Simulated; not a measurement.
A series of calculations on Si

Part 1: Relaxation

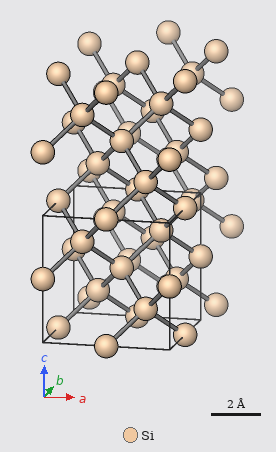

Crystalline Si (set up in Fd-3m), before the relaxation. Style: ball-and-stick. Shown: the conventional cell (4 times the calculation's cell), repeated 1 × 2 × 2 with one cell outlined, slightly off an axis. Lengths and directions refer to the drawn axes.

All numbers below come from DFT PBE, scalar-relativistic, plane waves, PAW.

Input
```yaml
crystal:
  lattice:
    - [0.0, 2.71547, 2.71547]
    - [2.71547, 0.0, 2.71547]
    - [2.71547, 2.71547, 0.0]
  atoms:
    - { symbol: Si, position: [0.5, 0.5, 0.5] }
    - { symbol: Si, position: [0.75, 0.75, 0.75] }
basis:
  ecutwfc: 420
kpoints:
  mp_grid: { grid: [10, 10, 10] }
hamiltonian:
  xc: pbe
scf:
  occupations: { method: gaussian, width: 0.02 }
output:
  forces: true
  stress: true
  eigenvalues: true
  write_density: true
  write_potential: true
  elf: true
  volumetric_format: npy
relax:
  adjacent_minimum: "off"
  f_tol: 0.005
  max_steps: 80
  cell: { stress_tol: 0.05 }
```

Command:
```bash
dft run input.yaml --threads 8 --pin off --max-ram 20480MiB --backend cpu --events-out ev --progress --plain --runs-dir out
```

Q: Where does the relaxation end?

A: The atoms keep their places relative to the cell (all moves are under 0.005 Å). Cell: a = b = c 5.431 → 5.470 Å (+0.7 %). Volume +2.2 %. Among the contacts that change: Si1–Si2 2.352 → 2.368 Å. The space group stays Fd-3m (No. 227). The energy falls by 2.7 meV per atom in 2 accepted moves (3 points after the start). All forces vanish by symmetry, so only the cell relaxes. Pressure: 2.01 GPa at the start and 0.02 GPa at the end. The SCF was repeated once at an unchanged geometry on a basis and grid sized afresh for the cell, which shifted the energy by 0.1 meV per atom at most.

History of the run:

| step | E − E(0), meV/atom | pressure, GPa | volume, Å³/atom | note |
| --- | --- | --- | --- | --- |
| 0 | 0.00 | 2.01 | 20.023 |  |
| 1 | -2.48 | 0.48 | 20.350 |  |
| 2 | -2.63 | 0.02 | 20.456 |  |
| 3 | -2.69 | 0.02 | 20.456 | same geometry, new basis |

Part 2: Relaxation

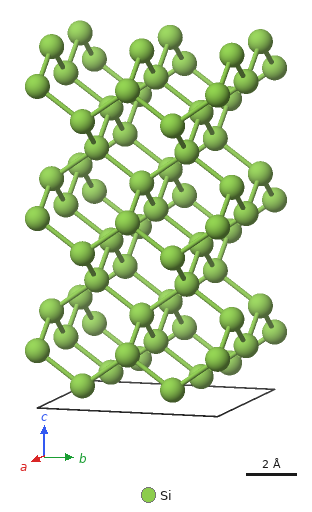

Starting structure of a slab of composition Si (cut from the Fd-3m phase). A ball-and-stick model of the 2 × 2 repeat of the cell, outlined in the plane, without the vacuum, seen slightly off an axis.

Case: (1 0 0) slab, atoms relaxed. The slab is the (1 0 0) face of Si.

All numbers below come from an electronic-structure code, DFT PBEsol, scalar-relativistic, plane waves, PAW.

The input:
```yaml
crystal:
  lattice:
    - [3.8417168278, 0.0, 0.0]
    - [0.0, 3.8417168278, 0.0]
    - [0.0, 0.0, 28.5825201018]
  atoms:
    - { symbol: Si, position: [0.0, 0.5, 0.2623981361] }
    - { symbol: Si, position: [0.0, 0.0, 0.3099185089] }
    - { symbol: Si, position: [0.5, 0.0, 0.3574388817] }
    - { symbol: Si, position: [0.5, 0.5, 0.4049592544] }
    - { symbol: Si, position: [0.0, 0.5, 0.4524796272] }
    - { symbol: Si, position: [0.0, 0.0, 0.5] }
    - { symbol: Si, position: [0.5, 0.0, 0.5475203728] }
    - { symbol: Si, position: [0.5, 0.5, 0.5950407456] }
    - { symbol: Si, position: [0.0, 0.5, 0.6425611183] }
    - { symbol: Si, position: [0.0, 0.0, 0.6900814911] }
    - { symbol: Si, position: [0.5, 0.0, 0.7376018639] }
basis:
  ecutwfc: 420
kpoints:
  mp_grid: { grid: [9, 9, 1] }
hamiltonian:
  xc: pbesol
scf:
  occupations: { method: gaussian, width: 0.05 }
output:
  forces: true
  eigenvalues: true
  write_density: true
  write_potential: true
  elf: true
  volumetric_format: npy
relax:
  adjacent_minimum: "off"
  f_tol: 0.02
  max_steps: 60
efield:
  axis: 3
  dipole_correction: true
  ramp_width: 0.04
```

Run as
```bash
dft run input.yaml --threads 1 --pin off --max-ram 2560MiB --backend cpu --events-out ev --progress --plain --runs-dir out
```

Q: Where does the relaxation end?

A: Over 2 geometry steps the energy falls by 2.2 meV per cell of the calculation. Largest force component: 0.083 eV/Å at the start, 0.009 eV/Å at the end. The largest moves relative to the structure's centre, 0.027 Å, are those of Si1 and Si11. Si11 goes along the normal (−c). The cell doesn't change. Some distances before and after: Si10–Si11 2.353 → 2.345 Å.

Part 3: A change

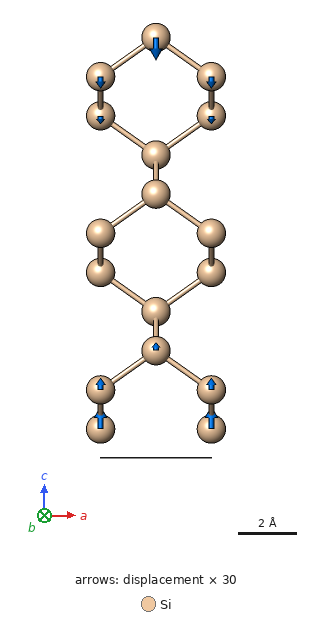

A (1 0 0) slab of Si as cut from the relaxed bulk. The blue arrows show how the atoms are displaced, magnified 30 times. A ball-and-stick model of the 1 × 2 repeat of the cell, outlined in the plane, without the vacuum, seen along the b axis.

Theory: DFT PBEsol, scalar-relativistic, plane waves, PAW. Settings: plane-wave cutoff 420 eV; occupations gaussian; no spin polarisation. The k-mesh is chosen for each cell (12×12×12, 9×9×1). Smearing widths differ between the runs.

What was done to the structure, and with what result?

The atoms of the slab are relaxed at the bulk's in-plane cell. The surface energy (mean of the two faces) falls from 2.31 to 2.31 J/m². The top spacing, between the Si and Si planes, goes from 1.36 to 1.35 Å (−0.9 %), the bottom one (Si to Si) from 1.36 to 1.35 Å (−0.9 %). The lattice vectors keep their values. The largest moves relative to the structure's centre, 0.027 Å, are those of Si atoms. Near-neighbour distances before and after: Si–Si 2.353 → 2.345 to 2.353 Å.

Wall-clock times, where recorded: PBE cell relaxation (2 atoms), 8.6 s; PBEsol single point (2 runs, 2 to 11 atoms), 3.1 to 33 s each; PBEsol relaxation (11 atoms), 91 s. They ran on one thread of various Arm Neoverse and Intel Xeon processors. Each time covers all that its run computed. The hosts were shared, so the times are rough. The program was a development build.
